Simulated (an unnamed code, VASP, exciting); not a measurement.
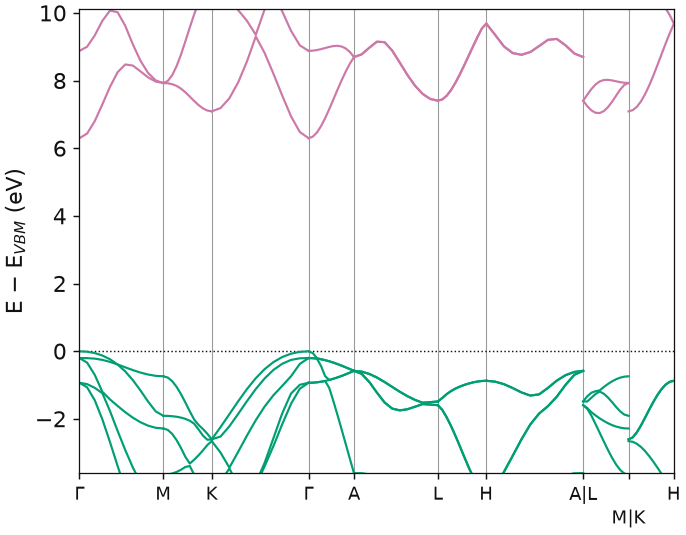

Band structure. Energies are counted from the top of the valence band.

Which system does the plot belong to?
A. wurtzite AlN, space group P6_3mc (No. 186), 4 atoms in the cell (a = 3.113 Å, c = 4.981 Å (hexagonal axes)); PBE0
B. rocksalt LaS, space group Fm-3m, 2 atoms in the primitive cell (cubic a = 5.854 Å); PBE+SOC
C. CsCl-type AuZn, space group Pm-3m, 2 atoms in the cell (cubic a = 3.147 Å); LDA
D. CsCl-type TiCo, space group Pm-3m (No. 221), 2 atoms in the cell (cubic a = 2.986 Å); PBE

A. The bands leave a gap. The gap along this path is 6.30 eV and direct: both edges lie at Γ. The top valence level at Γ is a single band, not degenerate (spin aside). The next level lies only 0.20 eV lower. The top valence band spans 2.6 eV and the lowest conduction band 3.4 eV. A hexagonal (primitive) lattice: the path Γ–M–K–Γ–A–L–H–A|L–M|K–H runs through the special points of its Brillouin zone.

Method: PBE0, VASP PAW PBE potentials, release 64 (Al, N), no spin polarisation, no spin-orbit coupling, 6×6×4 k mesh, 520 eV cutoff, Gaussian smearing of 0.02 eV (VASP).

The PAW data sets were made with another functional.
